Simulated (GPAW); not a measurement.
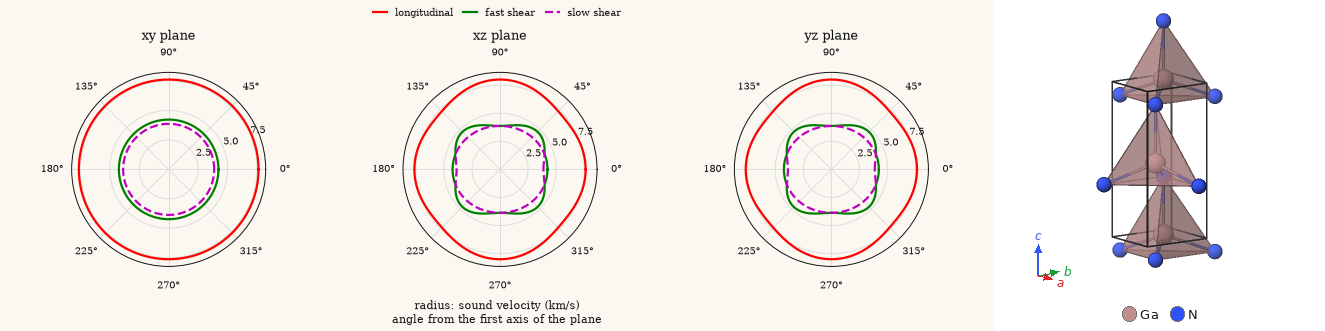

Sound velocities against the direction of travel in the xy, xz and yz planes, from the elastic constants and the density for GaN, space group P6_3mc (No. 186). The cell is drawn beside the plot.

The cell shown is the relaxed one, at which the result was read.

Along x the longitudinal wave runs at 7.62 km/s and the transverse ones at 4.22 and 3.86 km/s; along y the longitudinal wave runs at 7.62 km/s and the transverse ones at 4.22 and 3.86 km/s; along z the longitudinal wave runs at 8.00 km/s and the transverse ones at 3.86 and 3.86 km/s; along x + y they run at 7.62, 4.23 and 3.86 km/s (density 5.83 g/cm³). Over all directions E runs from 236 to 335 GPa, a ratio of 1.42. E is 279 GPa along x, 279 GPa along y and 335 GPa along z, and 237 GPa along the body diagonal x + y + z. The Hill averages are K = 188 GPa and G = 103 GPa; K/G = 1.82.

Method: PAW DFT in plane waves, on a grid or in atomic orbitals, no spin polarisation; elastic constants in Voigt order on the axes of the given cell (GPAW 26.7.0). Level: BLYP with D3M(BJ).

k mesh 7×7×4; occupations Fermi–Dirac; smearing width 0.05 eV; potentials PAW data sets made by gpaw setup for the functional; wave cutoff 800 eV; read at relaxed cell; program settings basis pw, grid held yes.

Structure:
```
CELL_PARAMETERS angstrom
3.23340 0.00000 0.00000
-1.61670 2.80020 0.00000
0.00000 0.00000 5.27081
ATOMIC_POSITIONS crystal
Ga 0.66667 0.33333 0.49934
Ga 0.33333 0.66667 0.99934
N 0.66667 0.33333 0.87570
N 0.33333 0.66667 0.37570
```

Timing: the GPAW run behind this (4 atoms in its input) took 12 min of wall time on one thread of Arm Neoverse V2. The host was shared with other jobs.
